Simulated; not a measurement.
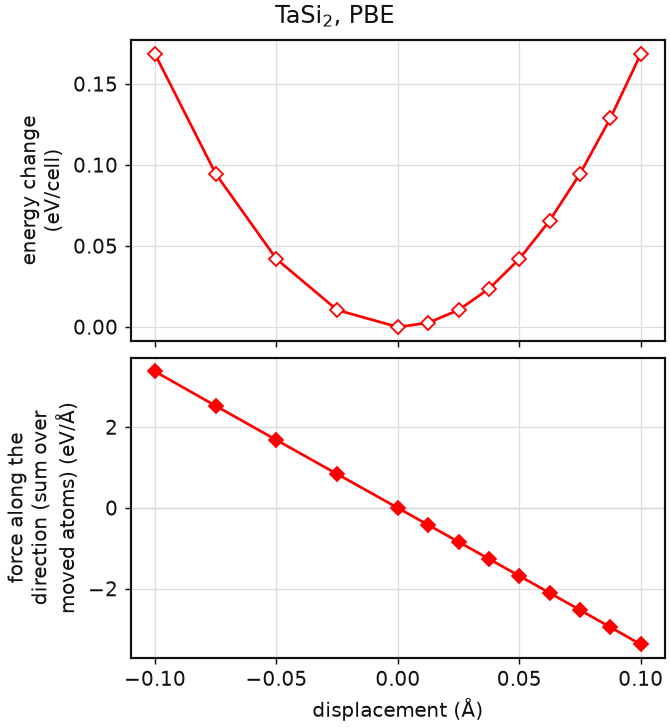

Energy change and force along the direction (sum over moved atoms) against displacement for TaSi₂, space group P6_222 (No. 180).

The points at displacement −0.075, −0.025, 0.05 and 0.1 follow from computed ones by symmetry.

The energy rises on both sides of the starting structure, which is therefore the lowest of these points. The energy change is 0.1685 eV/cell at displacement −0.1000 Å and 0.1685 eV/cell at 0.1000 Å; the lowest computed point is at displacement 0.0000 Å (0.0000 eV/cell), and no other minimum shows. The force along the direction (sum over moved atoms) falls from 3.38 eV/Å at displacement −0.1000 Å to −3.38 eV/Å at 0.1000 Å, and changes sign near 0.000 Å. The harmonic force constant k (E = k x²/2 near the start) is 33.6 eV/Å².

Method: all atoms of one element of a crystal moved along a line, all else fixed, by plane-wave density functional theory with PAW datasets, free energies less that of the undisturbed cell; scalar-relativistic. Level: PBE, no spin polarisation.

wave cutoff 420 eV; k mesh 9×9×6; occupations Gaussian; smearing width 0.15 eV; k shift (0, 0, 0) (mesh steps); start relaxed; moved element Ta; direction (0, 1, 0) (Cartesian unit vector).

Structure:
```xyz
9
Lattice="4.8051 0.0000 0.0000 -2.4026 4.1613 0.0000 0.0000 0.0000 6.5989" Properties=species:S:1:pos:R:3 pbc="T T T"
Ta    2.4026    0.0000    3.2994
Ta    1.2013    2.0807    5.4991
Ta   -1.2013    2.0807    1.0998
Si    0.0000    1.3226    3.2994
Si    3.6597    0.6613    5.4991
Si    1.2571    3.5000    1.0998
Si    2.4026    2.8387    3.2994
Si   -1.2571    3.5000    5.4991
Si    1.1454    0.6613    1.0998
```

Cost: 9 of the runs behind this (PBE single point; inputs of 9 atoms) needed 18 to 39 s of wall time each (median 19 s), on 2 threads of Intel Xeon at 2.5 GHz (Skylake/Cascade Lake), where recorded. Launch command of the longest: `dft run input.yaml --threads 2 --pin off --max-ram 5120MiB --backend cpu --events-out ev --progress --plain --runs-dir out`. Some hosts were shared with other jobs. The program was a development build.
